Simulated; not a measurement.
## A series of single points on Al

System: Al (I4/mmm, 1 atom in the cell).
Method: DFT LDA, scalar-relativistic, plane waves, PAW, no spin polarisation.

The 5 runs differ only in the geometry, by a strain of the cell at fixed fractional positions. Against run 3, the strain is εxx = η and εyy = η. The structure derives from a Materials Project entry.

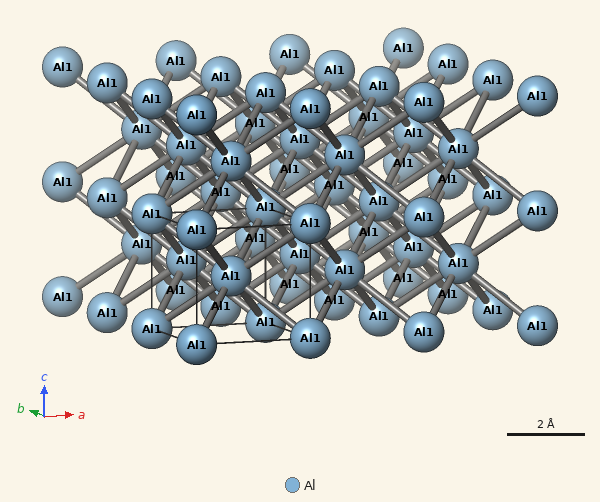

Figure 1. The structure of run 3 (ball-and-stick view of the cell 2 times as large as that of the calculation, set on its symmetry axes, repeated 3 × 3 × 2, seen slightly off an axis; atoms are numbered from 1 in the order of the input).

**Input of run 3**
```yaml
crystal:
  lattice:
    - [-1.59121869, 1.59121869, 1.5116577555]
    - [1.59121869, -1.59121869, 1.5116577555]
    - [1.59121869, 1.59121869, -1.5116577555]
  atoms:
    - { symbol: Al, position: [0.0, 0.0, 0.0] }
basis:
  ecutwfc: 420
kpoints:
  mp_grid: { grid: [20, 20, 20] }
hamiltonian:
  xc: lda
scf:
  occupations: { method: gaussian, width: 0.15 }
output:
  forces: true
  stress: true
  eigenvalues: true
```

Run 2 differs from it as follows:
```diff
-    - [-1.59121869, 1.59121869, 1.5116577555]
-    - [1.59121869, -1.59121869, 1.5116577555]
-    - [1.59121869, 1.59121869, -1.5116577555]
+    - [-1.5514382228, 1.5514382228, 1.5116577555]
+    - [1.5514382228, -1.5514382228, 1.5116577555]
+    - [1.5514382228, 1.5514382228, -1.5116577555]
```

**Results, with one run withheld**

| run | strain parameter η (%) | free energy per atom, from the lowest run given (meV) | pressure (GPa) |
| --- | --- | --- | --- |
| 1 | −5.0000 | 115.37 | 16.74 |
| 2 | −2.5000 | ? | ? |
| 3 | 0.0000 | 15.51 | 4.73 |
| 4 | 2.5000 | 0.00 | 0.50 |
| 5 | 5.0000 | 2.02 | −2.84 |

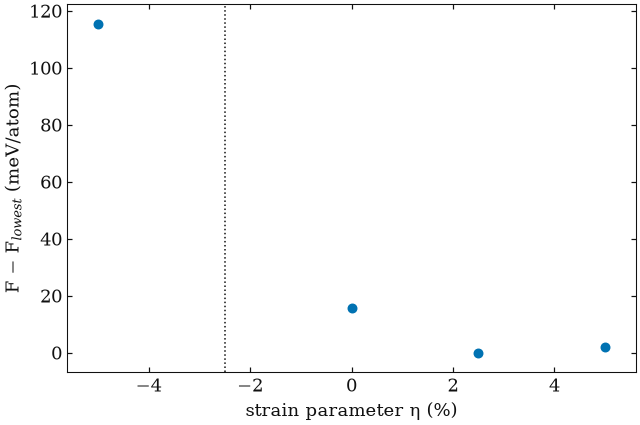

Figure 2. Free energy per atom of the runs given; the dotted line marks run 2.

Fit the runs given and predict run 2.

A quadratic polynomial in the coordinate, fitted to the 4 runs given, misses them by at most 1.18 meV per atom. With x = η − 0.6250, it reads F = 10.012 − 9.1536 x + 1.6979 x² (meV per atom). At run 2 it gives 55.20 meV per atom, and the run itself gives 52.73. The fit has its minimum at η = 3.3206 %.

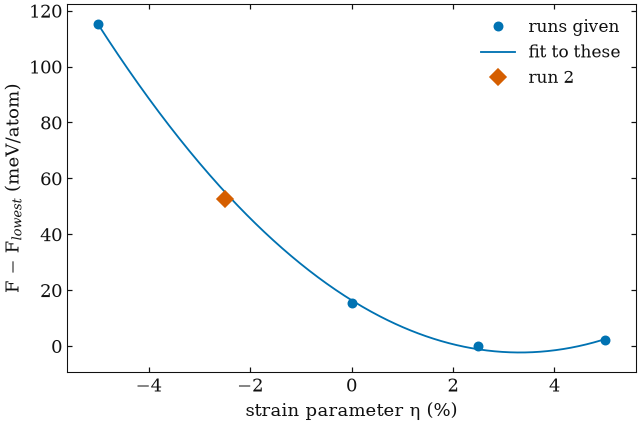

Figure 3. The fit and the withheld run.

**Output, shortened to warnings, some set-up lines, iterations and results (run 2)**
```
Basis set: ecut = 420 eV, 313 PW (Γ)
Symmetry: 16 space group operations
k-points: 641 of 8000
Initial density: superposition of atomic densities (neutral atoms: chi_scale 0, normalization atom), corrected by the library's trained network
[...]
SCF iter   1: F=—  HF=-512.734257 eV  |F-HF|=—  |Δ(HF+E_count)|=         —  Δρ=3.36e-3  dr2=1.48e-3  ethr=1.77e-3  ⟨swp⟩=4.8  Hψ=34023  notcnv=0
SCF iter   2: F=—  HF=-512.733760 eV  |F-HF|=—  |Δ(HF+E_count)|=   4.97e-4  Δρ=1.53e-3  dr2=3.03e-4  ethr=4.94e-5  ⟨swp⟩=1.0  Hψ=8974  notcnv=0
SCF iter   3: F=—  HF=-512.733641 eV  |F-HF|=—  |Δ(HF+E_count)|=   1.20e-4  Δρ=2.84e-5  dr2=3.53e-8  ethr=1.01e-5  ⟨swp⟩=1.9  Hψ=4357  notcnv=0
SCF iter   4: F=—  HF=-512.733641 eV  |F-HF|=—  |Δ(HF+E_count)|=   1.16e-7  Δρ=3.90e-6  dr2=5.52e-10  ethr=1.18e-9  ⟨swp⟩=1.3  Hψ=3840  notcnv=0
SCF iter   5: F=-512.733641 eV  HF=-512.733641 eV  |F-HF|=1.14e-13  |Δ(HF+E_count)|=  5.42e-10  Δρ=1.62e-7  dr2=1.96e-12  ethr=1.84e-11  ⟨swp⟩=2.0  Hψ=4522  notcnv=0
SCF iter   6: F=-512.733641 eV  HF=-512.733641 eV  |F-HF|=1.14e-13  |Δ(HF+E_count)|=  1.14e-13  Δρ=6.19e-9  dr2=4.51e-15  ethr=1.00e-12  ⟨swp⟩=2.3  Hψ=12934  notcnv=0
SCF 1 converged in 6 iterations: F = -512.733641 eV  dr2 = 4.51e-15
SCF converged after 6 iterations
Free energy (F): -512.733641 eV
Harris-Foulkes:  -512.733641 eV  (|F-HF|=1.14e-13)
Internal energy: -512.728931 eV  (E = F + TS)
E sigma→0 (E₀):  -512.731286 eV
Entropy (-TS):   -0.004710 eV (-4.710 meV/atom)
Fermi energy:    9.106025 eV
--- Per-component energies (eV) ---
  E_band       = 13.094412
  E_kinetic    = 24.778737
  E_local      = 11.285296  (includes V_loc(G=0)·N_el)
  E_nonlocal   = 11.411254
  E_hartree    = 0.091496
  E_xc         = -40.197613
  E_vxc        = -30.363833  (∫ρ·V_xc dr)
  E_paw        = -443.494664  (= ΣΔE_a)
  E_vpaw       = -4.200030  (= ΣTr[D̂ρ^β])
  E_aug_tail   = -0.000004  (compensation charges beyond the density's cutoff)
  E_ewald      = -76.659148
  E_core_change = 0.055717  (= ΣΔE_core)
  E_smearing   = -0.004710  (= −TS)
  E_closure    = -0.000000  (closes the sum)
  Σ components = -512.733641   (vs F -512.733641, Δ=0.00e0)
--- Forces (eV/Å), atoms counted from 1 ---
  atom   1  Al     0.00000000     0.00000000     0.00000000
  max |Σ_I F_I| component: 3.94e-31 eV/Å
--- Stress (GPa, compression-positive) ---
       10.614757      -0.000000       0.000000
       -0.000000      10.614757       0.000000
        0.000000      -0.000000       9.002396
  P = ⅓ Tr σ = 10.0773 GPa (100.773 kbar)
```

Timing: 5 timed runs behind this (LDA single point) took 2.5 to 8.9 s of wall time each (median 6 s), on one thread (processor not recorded). The program was a development build.
